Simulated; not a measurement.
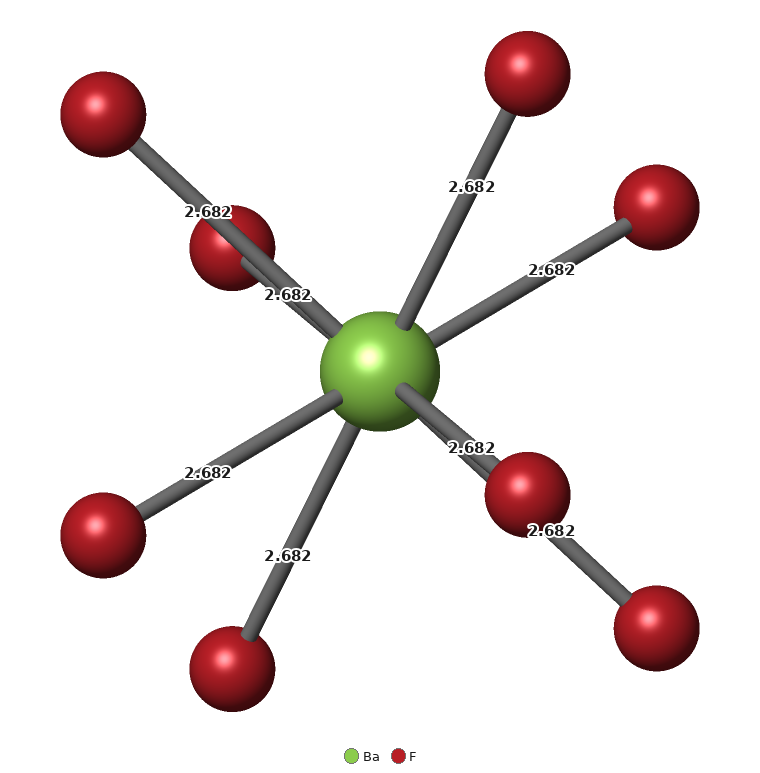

The surroundings of site Ba1 (at 0.000, 0.000, 0.000) in BaF$_{2}$ (Fm-3m, No. 225), with bond lengths in Å.

Origin of the cell: a calculation's input that goes back to an entry of the Crystallography Open Database (an earlier step may have relaxed or displaced it).

```
CELL_PARAMETERS angstrom
6.19432 0.00000 0.00000
0.00000 6.19432 0.00000
0.00000 0.00000 6.19432
ATOMIC_POSITIONS crystal
Ba 0.00000 0.00000 0.00000
F 0.25000 0.75000 0.75000
F 0.25000 0.25000 0.75000
Ba 0.00000 0.50000 0.50000
F 0.25000 0.25000 0.25000
F 0.25000 0.75000 0.25000
Ba 0.50000 0.00000 0.50000
F 0.75000 0.75000 0.25000
F 0.75000 0.25000 0.25000
Ba 0.50000 0.50000 0.00000
F 0.75000 0.25000 0.75000
F 0.75000 0.75000 0.75000
```

Bond valence s = exp((R0 − d)/b), R0 fitted to published crystal structures with b = 0.37 Å; R0 in Å: Ba2+–F 2.172.

Q: Calculate the bond-valence sum of Ba1 from the bonds drawn.

A: 8 × 0.252 = 2.02 v.u., against a formal valence of 2: a close match.

Q: And over the whole structure?

A:
```csv
site,"x, y, z",formal valence,bond-valence sum,difference
Ba1,"0.000, 0.000, 0.000",+2,2.01,0.01
F1,"0.250, 0.750, 0.750",−1,1.01,0.01
```

These sums include all anions within 5 Å. The global instability index (root mean square of the differences over all atoms) is 0.01 v.u.: little strain. The cell was not relaxed for this table, and a volume that is off by a few per cent shifts all sums together.

Time and hardware: the calculation behind this (3 atoms in its input) was stopped at its time limit after 31 min of wall time on one NVIDIA H100 GPU, with 2 threads of AMD EPYC 7R13 (Zen 3). The host was shared, and the program was a development build.
